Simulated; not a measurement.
**ZnCdSeS: density, localisation and related maps**

The calculation's input:

```
crystal:
  lattice:
    - [4.0429329519, 0.0, 0.0]
    - [-2.0214664759, 3.5012826421, 0.0]
    - [0.0, 0.0, 6.7730407002]
  atoms:
    - { symbol: Zn, position: [0.3333333333, 0.6666666667, 0.9904576823] }
    - { symbol: Cd, position: [0.0, 0.0, 0.5182794058] }
    - { symbol: Se, position: [0.3333333333, 0.6666666667, 0.3514585101] }
    - { symbol: S, position: [0.0, 0.0, 0.8918044018] }
kpoints:
  mp_grid: { grid: [6, 6, 4] }
hamiltonian:
  xc: pbe
scf:
  occupations: { method: fixed }
  n_extra_bands: 5
output:
  forces: true
  stress: true
  eigenvalues: true
  write_density: true
  write_potential: true
  elf: true
  volumetric_format: npy
```

Launched as:

```sh
dft run input.yaml --threads 4 --pin off --max-ram 4608MiB --backend cpu --events-out ev --progress --plain --runs-dir out
```

Below, planes, directions and counts refer to the conventional cell (a = 4.04 Å, b = 4.04 Å, c = 6.77 Å, α = 90.00°, β = 90.00°, γ = 120.00°).

Space group P3m1; a cell that goes back to a database of computed crystals (as listed there, or changed since), not necessarily the ambient phase; started from the database structure prototype, which need not be the ambient phase.

Level of theory: DFT, PBE, plane waves, PAW.

The density is the valence pseudo-density of a PAW calculation; it isn't the true density close to the nuclei.

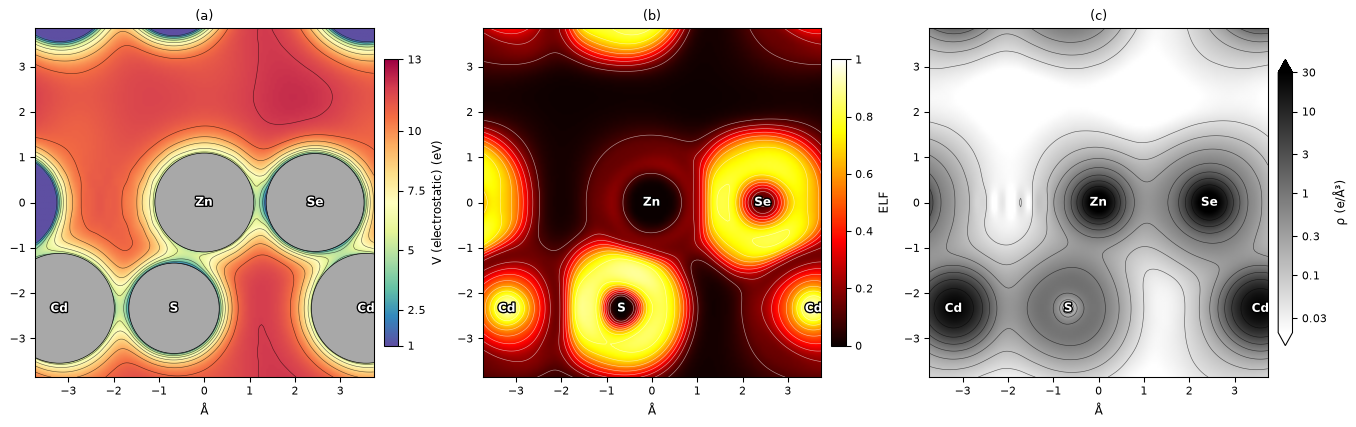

Figure 1. (a) electrostatic potential (local pseudopotential plus Hartree) felt by an electron; (b) ELF; (c) valence electron density on the (110) plane of the conventional cell. Grey discs cover the atomic cores in the potential map.

Q: Describe what can be read from this map.

A:
- Atoms in the plane: Zn, Cd, Se and S.
- Zn–S (2.43 Å): the density is about 0.44 e/Å³ at the midpoint; the ELF peaks at about 0.90 in the valence shell of S, 0.8 Å from its nucleus, and is about 0.55 at the midpoint.
- Zn–Se (2.45 Å): ρ at the midpoint is about 0.46 e/Å³; the ELF is about 0.55 at the midpoint.
- Cd–S (2.53 Å): ρ is about 0.42 e/Å³ halfway; the ELF peaks at about 0.90 in the valence shell of S, 0.9 Å from its nucleus, and is about 0.35 at the midpoint.
- Cd–Se (2.59 Å): ρ at the midpoint is about 0.41 e/Å³; the ELF is about 0.40 at the midpoint.
- Between the atoms the lowest density in this plane is 0.002 e/Å³.
- The features right at Cd lie inside the PAW spheres, where the map follows smoothed inner orbitals and isn't to be read closely.
- Outside the cores the potential energy rises away from the atoms and is highest about 2.4 Å from the nearest atoms; its zero is arbitrary.

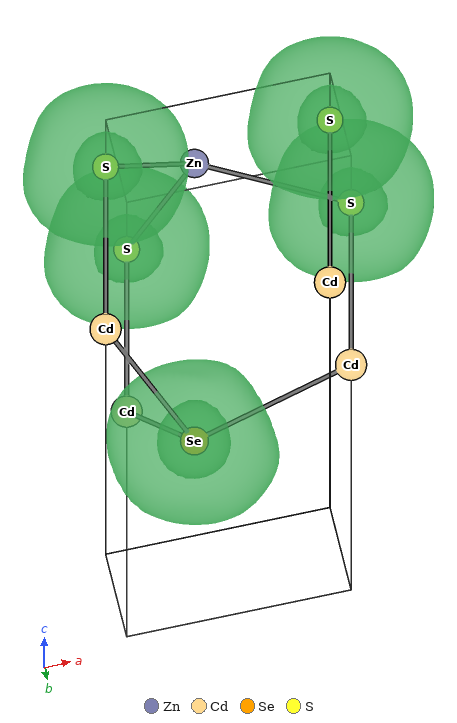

Figure 2. Isosurface of the electron localisation function at 0.65 (green), seen at an oblique angle. Core shells and regions of very low density are left out. Sticks mark near contacts.

Q: Where are the electrons localised?

A: At this value the surface marks out one region wrapped around S (its valence shell) and one region wrapped around Se (its valence shell), counted in one cell of 4 atoms. Any copies at cell faces, edges or corners count once.

Q: Does the calculation give a band gap?

A: It is gapped, with a Kohn–Sham gap of 0.66 eV at the computed k-points (the band edges may lie off the mesh, which would make the gap smaller).

The PBE single point behind this (4 atoms in its input) needed 1.8 s (wall time) on 4 threads of Intel Xeon 6975P-C (Granite Rapids), with a peak memory of 0.47 GiB. The host was shared with other jobs. The program was a development build.
